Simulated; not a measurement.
System: Ir.

Method: structures of one element relaxed from several starts, energies per atom over the lowest found; plane waves with PAW datasets, scalar-relativistic, 0 K, zero pressure, differences under 4 meV/atom not resolved, mostly without spin and no moment found where it was tried; k meshes differ from cell to cell, which blurs steps of a few meV. Level: PBE.

wave cutoff 420 eV.

The lowest cell of each common structure type is shown, the nine lowest types at most, among those that were run; symmetric cells are held by their symmetry and may be saddle points.

Predict the energies of relaxed structures above the lowest found. The cases: simple hexagonal; omega; bcc; A15; beta-tin; hcp; 9R (Sm type); fcc; dhcp.

The lowest is fcc; among the types shown, next comes dhcp, from 35.7 meV/atom up. In rising order: fcc (0.0); dhcp (35.7); 9R (Sm type) (49.9); hcp (75.2); omega (336.2); A15 (523.6); simple hexagonal (566.9); bcc (650.2); beta-tin (676.9), in meV/atom.

| structure | energy above the lowest (meV/atom) | volume per atom (Å³) |
| --- | --- | --- |
| simple hexagonal | 566.9 | 15.88 |
| omega | 336.2 | 14.95 |
| bcc | 650.2 | 15.04 |
| A15 | 523.6 | 15.11 |
| beta-tin | 676.9 | 16.21 |
| hcp | 75.2 | 14.56 |
| 9R (Sm type) | 49.9 | 14.54 |
| fcc | 0.0 | 14.50 |
| dhcp | 35.7 | 14.52 |

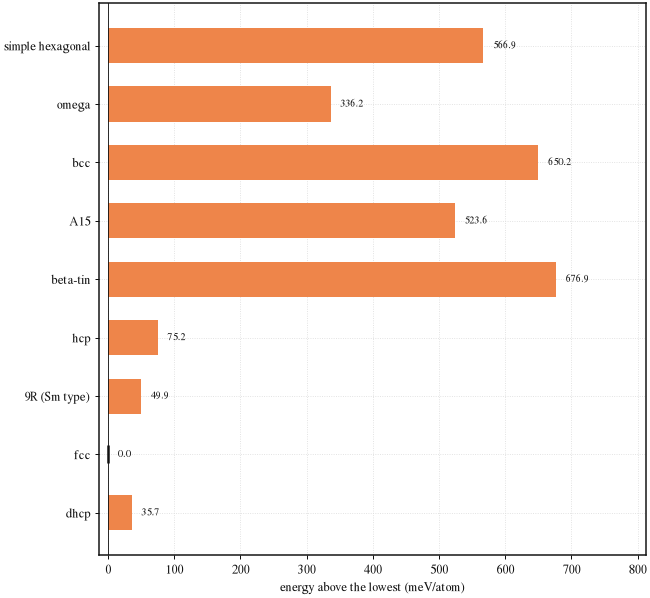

Caveats: the lowest cell of this level need not be the phase observed; 7 cells of other types, from 152 meV/atom up, lie in this range and aren't shown; no spin-orbit coupling, which matters for this element.

Run times: 23 timed runs behind this (PBE cell relaxation) took 12 s to 4.3 min of wall time each (median 1.7 min), on 1 to 4 threads of Arm Neoverse V1 or Intel Xeon at 2.5 GHz (Skylake/Cascade Lake), where recorded. Some hosts were shared with other jobs. The program was a development build.
